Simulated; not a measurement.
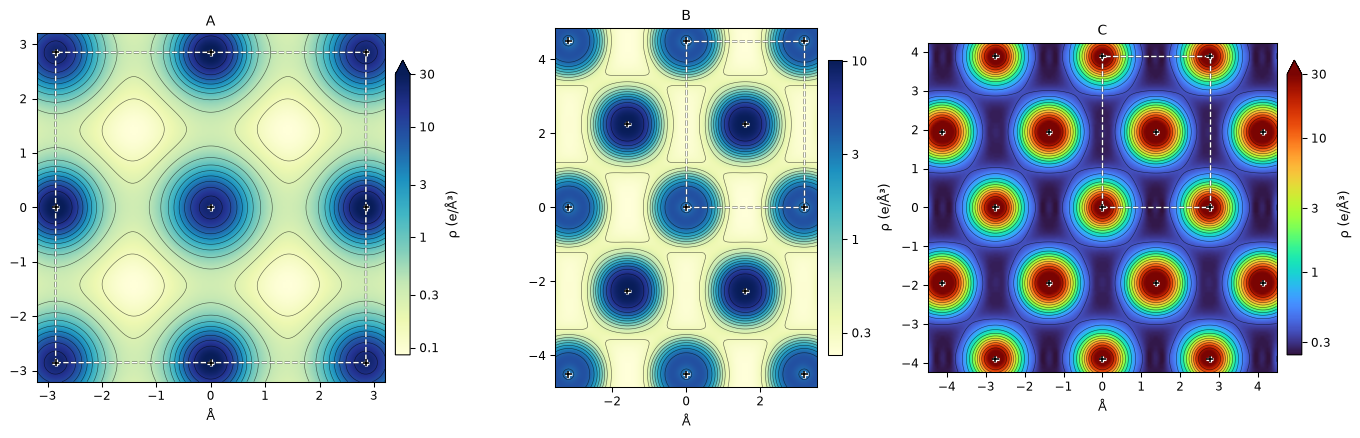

The valence pseudo-density of 3 systems, each on a plane through atoms (crosses mark nuclei in the plane).

Computed with DFT PBEsol, scalar-relativistic, plane waves, PAW.

System 1: TaRu, the (110) plane of the conventional cell. Space group Pm-3m; computed pressure about −11 GPa in this cell; computed without spin polarisation.

```
CELL_PARAMETERS angstrom
3.18700 0.00000 0.00000
0.00000 3.18700 0.00000
0.00000 0.00000 3.18700
ATOMIC_POSITIONS crystal
Ta 0.50000 0.50000 0.50000
Ru 0.00000 0.00000 0.00000
```

System 2: SbAs, the (100) plane of the conventional cell. Space group Fm-3m; changed on purpose from its base cell (volume × 0.97, shape and atoms relaxed); computed pressure about 2 GPa in this cell.

System 3: ZnNi, the (110) plane of the conventional cell. Space group Pm-3m; changed on purpose from its base cell (volume × 0.91); computed pressure about 20 GPa in this cell; computed without spin polarisation.

```
Zn Ni
1.0
     2.75370    0.00000    0.00000
     0.00000    2.75370    0.00000
     0.00000    0.00000    2.75370
Zn Ni
1 1
Direct
  0.50000 0.50000 0.50000
  0.00000 0.00000 0.00000
```

**Which map belongs to which system?**

Panel A is system 2, SbAs: the plane holds Sb and As. Sb–As (2.85 Å): ρ at the midpoint is about 0.32 e/Å³. Panel B is system 1, TaRu: the plane holds Ta and Ru. Ta–Ru (2.76 Å): ρ is about 0.35 e/Å³ halfway. Panel C is system 3, ZnNi: the plane holds Zn and Ni. Zn–Ni (2.38 Å): the density is about 0.37 e/Å³ at the midpoint.

Wall times with 2 atoms in the input: PBEsol single point (2 runs), 4.4 to 7.1 s each; PBEsol fixed-volume relaxation, 21 s. They ran on one thread of Arm Neoverse V1. Launch command: `dft run input.yaml --threads 1 --pin off --max-ram 2560MiB --backend cpu --events-out ev --progress --plain --runs-dir out`. This isn't a like-for-like benchmark. The hosts were shared with other jobs. The program was a development build.
